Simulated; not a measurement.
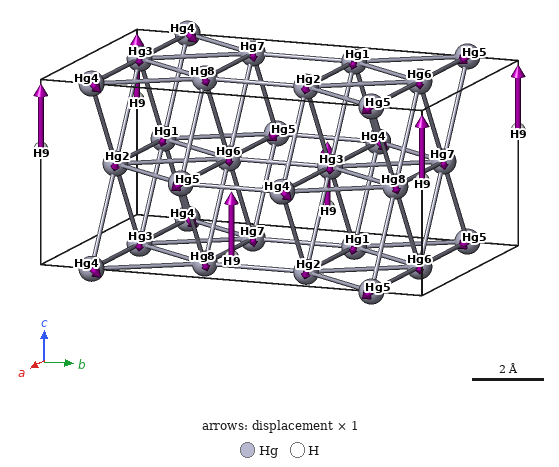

This is a relaxation of a crystal of Hg₈H (set up in Amm2) (coarse preliminary run). The starting structure is drawn; purple arrows show the displacements (the part carried along by the change of the cell is left out), at their true length.

The picture is a ball-and-stick view of the conventional cell (2 times the calculation's cell), seen slightly off an axis. Lengths and directions refer to the drawn axes.

Case: 1 H put on empty site 1 of 2 host cells, relaxed.

Level of theory: DFT PBE, scalar-relativistic, plane waves, PAW. Set-up: plane-wave cutoff 420 eV; k-point mesh 4 × 4 × 4; occupations gaussian; smearing width 0.1 eV; no spin polarisation; cell and atoms relaxed; force threshold 0.0325 eV/Å; at most 70 steps.

Which element moves most?

Answer. Hydrogen: up to 1.92 Å, against 0.38 Å for mercury.

What happened in the run?

Answer. The atom that moves furthest relative to the cell is H9 (1.92 Å along +c). By element the largest moves are H 1.92 Å, Hg 0.38 Å. Cell: a 7.459 → 6.847 Å (−8.2 %), b 11.707 → 11.876 Å (+1.4 %), c 5.403 → 5.791 Å (+7.2 %). Volume −0.2 %. Near-neighbour distances that change, for instance: Hg4–H9 2.556 → 1.873 Å, Hg4–Hg5 3.115 → 3.746 Å, Hg1–Hg2 3.730 → 3.328 Å, Hg3–Hg4 3.730 → 3.438 Å. New near contacts form: Hg4–H9 (2.56 → 1.87 Å), Hg5–H9 (2.56 → 1.87 Å). The space group, which depends on the tolerance, stays Amm2 (No. 38). Over 12 accepted moves (13 points after the start) the energy falls by 0.806 eV per cell of the calculation. The largest force component goes from 0.079 to 0.026 eV/Å. The pressure goes from −0.21 to 0.07 GPa. At 1 point the geometry stayed and the basis and grid were re-selected for the new cell (energy shift of less than 0.05 meV per cell of the calculation at most each time). The run took 4.6 min on 2 threads of Intel(R) Xeon(R) Platinum 8375C CPU @ 2.90GHz (Ice Lake) (shared host), peak memory 0.85 GiB.

Limits of the set-up: without a dispersion correction the spacing of layers or molecules that only dispersion holds together is unreliable.
